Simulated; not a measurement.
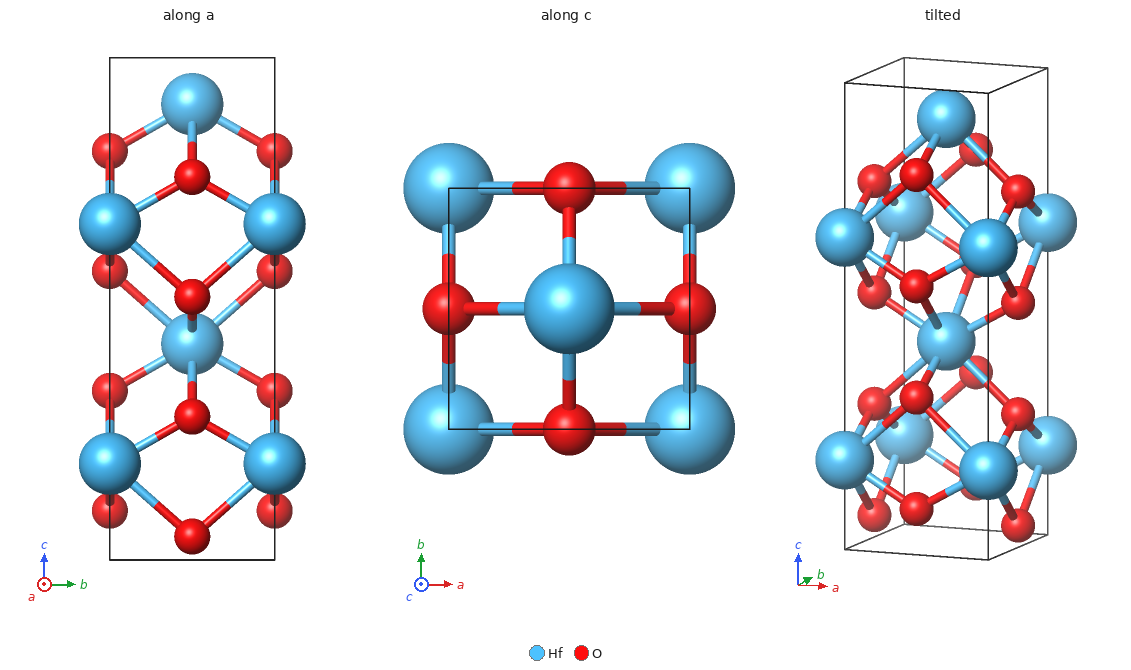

The image is a ball-and-stick drawing of a crystal, viewed along the a axis, along the c axis and slightly off an axis. One conventional unit cell is outlined, and atoms on its boundary appear in each equivalent place.

Explain the picture.

This is HfO2. The structure has Pmm2 (No. 25) symmetry and a primitive orthorhombic lattice. The cell has 12 atoms, namely 4 Hf, 8 O. Neighbours within bonding distance: Hf 6 to 8 (mean 7.5) and O 2 to 4 (mean 3.8). Some metal-metal contacts may not be counted.

Provenance: a structure listed in the Materials Project. The crystal was then opened or pressed together across a cut. The program was used for an electronic-structure calculation on it.

At this level of theory the run's own cell isn't at rest (stretched, at -7 GPa and forces up to 5.0 eV/Å), so its distances can differ from those at equilibrium, the more so the softer the solid.

Time and hardware: the r2SCAN single point behind this (12 atoms in its input) took 29 s on 2 threads of virtual AMD Turin (Zen 5), with a peak memory of 0.88 GiB. The host was shared, so the time is rough. The program was a development build.
